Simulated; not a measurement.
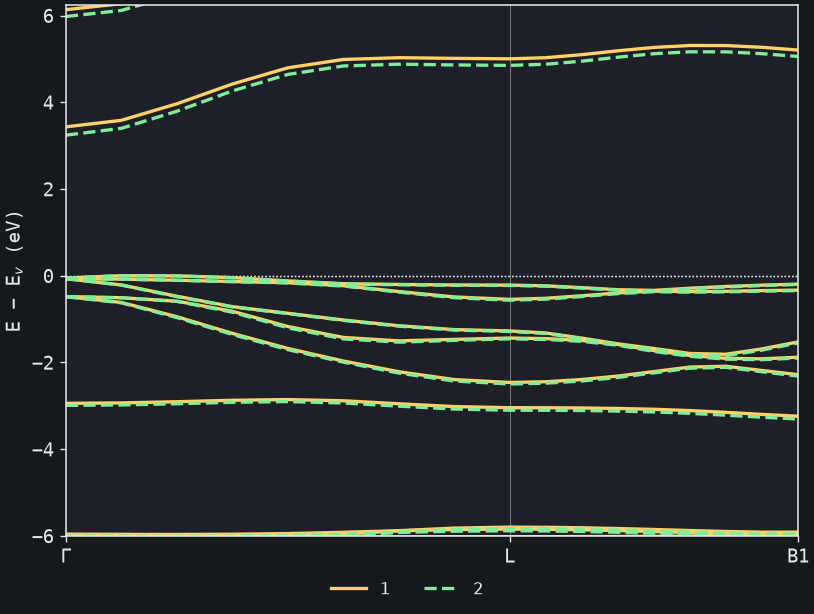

Band structures of CdCl₂, space group R-3m, 3 atoms in the primitive cell (a = 3.850 Å, c = 17.460 Å (hexagonal axes)), by two methods on the same cell. Each is counted from its own valence-band top.

### Which curve is which? The methods: PBEsol, LDA.

1 is PBEsol; 2 is LDA. PBEsol gives a gap of 3.43 eV along the path and LDA gives a gap of 3.24 eV along the path.

Settings. PBEsol: all-electron LAPW, no spin polarisation, no spin-orbit coupling, 8×8×8 k mesh, Fermi-Dirac smearing of 0.05 eV. LDA: all-electron LAPW, no spin polarisation, no spin-orbit coupling, 8×8×8 k mesh, Fermi-Dirac smearing of 0.05 eV.

Points of the k mesh that the path doesn't sample narrow the gap to 3.08 eV (LDA) and 3.27 eV (PBEsol). In reduced coordinates of the cell that was run, L is (0.5, 0, 0) and B1 is (0.5, 0.191, −0.191). The cell is at −4 GPa in LDA and −1 GPa in PBEsol. The cell's inner coordinates are idealised or old. LDA, GGA and most meta-GGA functionals understate gaps.

Wall-clock times with 3 atoms in the input: PBEsol band structure, 16 s; LDA band structure, 17 s. They ran on 2 threads of AMD EPYC 7R43 (Zen 3). This isn't a like-for-like benchmark. The hosts were shared, so the times are rough. The program was a development build.
